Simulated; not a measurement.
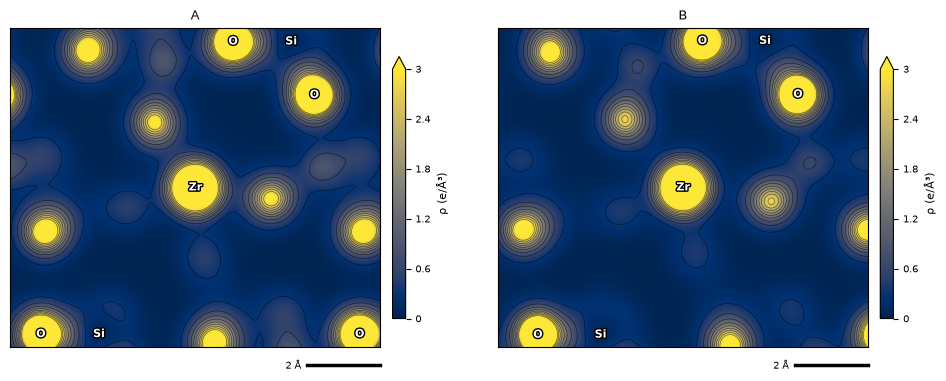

ZrSiO$_{4}$. The valence pseudo-density of two cells that differ in size and shape, on the (111) plane of each (indices in the axes of the calculation cell), at one length scale and on one colour scale; one has 10.4 and the other 11.9 Å³ an atom.

These are results of an electronic-structure code, DFT LDA, scalar-relativistic, plane waves, PAW, not measurements.

The density is the valence pseudo-density of a PAW calculation; it isn't the true density close to the nuclei.

The larger cell:

```
CELL_PARAMETERS angstrom
-3.24565 3.24565 3.39722
3.24565 -3.24565 3.39722
3.24565 3.24565 -3.39722
ATOMIC_POSITIONS crystal
Zr 0.75000 0.25000 0.50000
Zr 0.00000 0.00000 0.00000
Si 0.25000 0.75000 0.50000
Si 0.50000 0.50000 0.00000
O 0.13448 0.31909 0.81539
O 0.06909 0.75370 0.68461
O 0.50370 0.31909 0.18461
O 0.06909 0.38448 0.31539
O 0.61552 0.93091 0.68461
O 0.68091 0.86552 0.18461
O 0.24630 0.93091 0.31539
O 0.68091 0.49630 0.81539
```

The smaller cell: a = 5.502 Å, b = 5.502 Å, c = 5.502 Å, α = 104.34°, β = 104.34°, γ = 120.32°.

Q: Which is the denser cell? Describe the effect of the change.

A: Panel A is the smaller cell, by 13 % in volume. From the larger cell to the smaller, Si–O goes from 1.72 to 1.59 Å, and the density at its midpoint from 1 to 1.3 e/Å³; the pressure goes from −24 to 12 GPa; the Kohn–Sham gap goes from 4.3 eV to 4.7 eV.

PAW datasets: the set soft_1.

Time and hardware: of two timed runs behind this (LDA single point; inputs of 12 atoms), the shorter needed 4.7 s of wall time and the longer 5.4 s, on 4 threads of Arm Neoverse V2. Launch command: `dft run input.yaml --threads 4 --pin off --max-ram 8192MiB --backend cpu --events-out ev --progress --plain --runs-dir out`. The hosts were shared, so the times are rough. The program was a development build.
